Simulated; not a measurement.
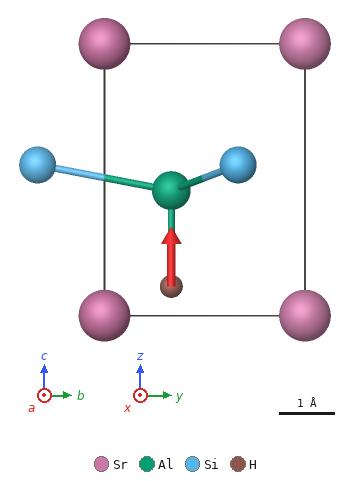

A crystal of SrAlSiH (P3m1): the whole H sublattice is shifted rigidly, along Cartesian [0 0 1], all else fixed. The picture shows the reference cell. The red arrows give the direction of positive displacement. Style: ball-and-stick. Shown: the cell of the calculation, repeated 2 × 1 × 1 with one cell outlined, along the a axis.

Level of theory: DFT PBE, scalar-relativistic, plane waves, PAW. Set-up: plane-wave cutoff 420 eV; k-point mesh 9 × 9 × 6; occupations gaussian; smearing width 0.05 eV; no spin polarisation. Energies (free energies at the smearing named) are counted from the cell as listed in its source, which wasn't relaxed.

Input file:
```yaml
crystal:
  lattice:
    - [4.229390708, 0.0, 0.0]
    - [-2.114695354, 3.6627597956, 0.0]
    - [0.0, 0.0, 4.964784]
  atoms:
    - { symbol: Sr, position: [1.0, 0.0, 0.000185] }
    - { symbol: Al, position: [0.6666666667, 0.3333333333, 0.460426] }
    - { symbol: Si, position: [0.3333333333, 0.6666666667, 0.554735] }
    - { symbol: H, position: [0.6666666667, 0.3333333333, 0.107654] }
basis:
  ecutwfc: 420
kpoints:
  mp_grid: { grid: [9, 9, 6] }
hamiltonian:
  xc: pbe
scf:
  occupations: { method: gaussian, width: 0.05 }
output:
  forces: true
  stress: true
  eigenvalues: true
```

**What energies does the calculation give (the displacement: −0.500, −0.375, −0.250, 0.000, 0.125, 0.375, 0.500 Å)?**

```csv
displacement (Å),energy change (meV/cell)
−0.500,294
−0.375,199
−0.250,106
0.000,0
0.125,56
0.375,747
0.500,1674
```

Of the computed points the lowest is at the displacement 0.00 Å, 0 meV/cell. The well is lopsided: at ±0.500 Å the energy is 5.7 times higher on the positive side. At the highest point the shortest interatomic distance is 1.25 Å, against 1.75 Å in the reference. The distortion keeps the space group P3m1. The band gap on the mesh, 0.62 eV in the reference, closes at −0.50 Å.

The computed profile:

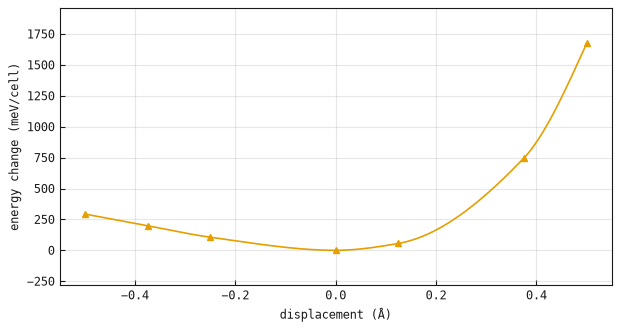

Run times: 7 of the runs behind this (PBE single point; inputs of 4 atoms) took 6.5 to 11 s of wall time each (median 7.6 s), on one thread (processor not recorded). The program was a development build.
